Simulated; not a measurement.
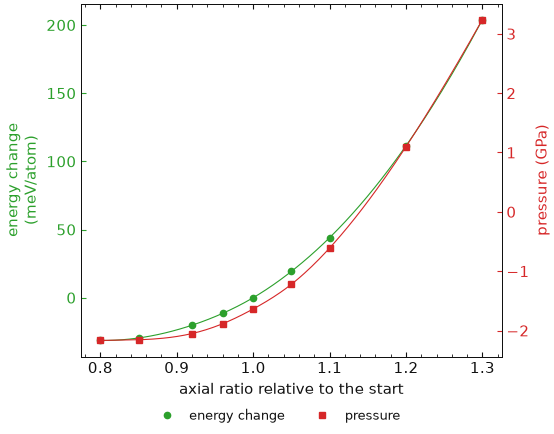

The plot gives the computed energy change and pressure against relative axial ratio for Sn, space group I4/mmm (No. 139).

Cell as given: a = 3.683 Å, b = 3.683 Å, c = 3.683 Å, α = 128.82°, β = 128.82°, γ = 75.31°; 1 atom.

Calculation: deformation of a crystal at fixed volume, lengths along the axis scaled against those across it, fractional coordinates fixed, by plane-wave density functional theory with PAW datasets, free energies less that of the undisturbed cell, pressure positive in compression; scalar-relativistic. Level: PBE, no spin polarisation.

- wave cutoff: 420 eV
- k mesh: 24×24×24
- occupations: Gaussian
- smearing width: 0.15 eV
- k shift: (0, 0, 0) (mesh steps)
- start: as given
- path: tetragonal
- axis direction: (0, 0, 1) (Cartesian unit vector)

Tabulate the plotted points.

```csv
axial ratio relative to the start,energy change (meV/atom),pressure (GPa)
0.80,-31,-2.168
0.85,-30,-2.156
0.92,-20,-2.051
0.96,-11,-1.886
1.00,0,-1.637
1.05,19,-1.221
1.10,44,-0.610
1.20,111,1.098
1.30,204,3.240
```

Note: reference crystal is not relaxed; the atomic fractions, and in a volume scan the shape, are frozen while scaling, which makes layered, chain and framework solids too stiff.

Time and hardware: 9 of the runs behind this (PBE single point) needed 20 to 33 s of wall time each (median 23 s), on one thread of Intel Xeon Platinum 8259CL (Skylake/Cascade Lake). Launch command: `dft run input.yaml --threads 1 --pin off --max-ram 2560MiB --backend cpu --events-out ev --progress --plain --runs-dir out`. The hosts were shared, and the program was a development build.
